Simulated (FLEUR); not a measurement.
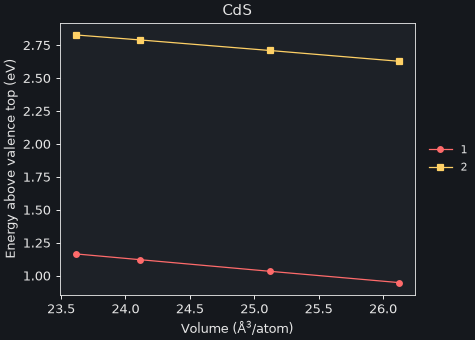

Lowest conduction level at each named k point, counted from the valence-band top at Γ. The curves are numbered.

System: wurtzite CdS, space group P6_3mc, 4 atoms in the cell. The cell is scaled at fixed shape and fractional positions. At 25.12 Å³/atom, a = 4.150 Å, c = 6.737 Å (hexagonal axes). FLEUR MaX-R8.1 (later development tree); Wu-Cohen GGA, all-electron, no spin polarisation, no spin-orbit coupling, 7×7×4 k mesh, Fermi-Dirac smearing of 0.05 eV.

**Which curve belongs to which k point: A and Γ?**

1 is Γ; 2 is A. Γ falls by 0.22 eV and A falls by 0.20 eV.

**Which of these conduction levels is lowest, and does that change?**

The lowest is the one at Γ, over the whole range, so among these points the gap stays direct.

LDA, GGA and most meta-GGA functionals understate gaps.

Timing: 4 timed runs behind this (inputs of 4 atoms) took 7.2 to 11 min of wall time each, on one thread of Arm Neoverse V2. Launch command: `inpgen -f crystal.txt -profile fastHighL; fleur_MPI`. The hosts were shared, so the times are rough.
